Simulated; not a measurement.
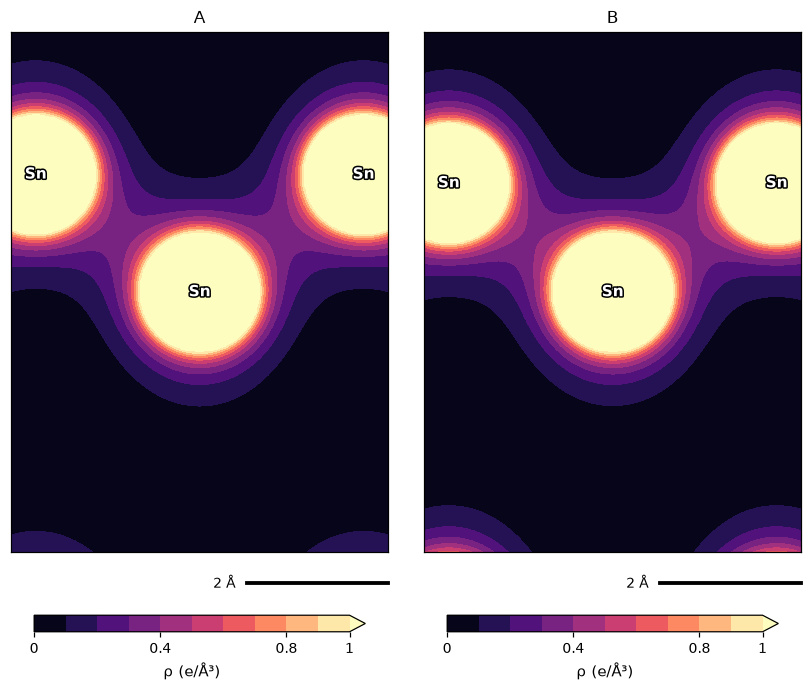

Sn. The valence electron density of two cells that differ in size and shape, on the (011̄) plane of each (indices in the axes of the calculation cell), at one length scale and on one colour scale: A has 35.5 Å³ an atom and B 32.9.

Space group I4₁/amd.

Theory: DFT PBEsol, scalar-relativistic, plane waves, PAW.

Core electrons are frozen (PAW), and the valence fields are smoothed inside the atomic spheres.

The larger cell:

```xyz
2
Lattice="0.0000 3.2708 3.2708 3.3198 0.0000 3.2708 3.3198 3.2708 0.0000" Properties=species:S:1:pos:R:3 pbc="T T T"
Sn    3.3198    3.2708    3.2708
Sn    4.9798    4.9062    4.9062
```

The smaller cell: a = 4.626 Å, b = 4.489 Å, c = 4.489 Å, α = 62.02°, β = 58.99°, γ = 58.99°.

> What does the compression do to the bonding and the properties?

From the larger cell to the smaller, the shortest Sn–Sn contact goes from 2.85 to 2.78 Å, and the density at its midpoint from 0.35 to 0.38 e/Å³; the pressure goes from −0.6 to 2.9 GPa.

Of two timed runs behind this (PBEsol single point; inputs of 2 atoms), the shorter took 37 s of wall time and the longer 43 s, on one thread of Intel Xeon Platinum 8259CL (Skylake/Cascade Lake). The hosts were shared, and the program was a development build.
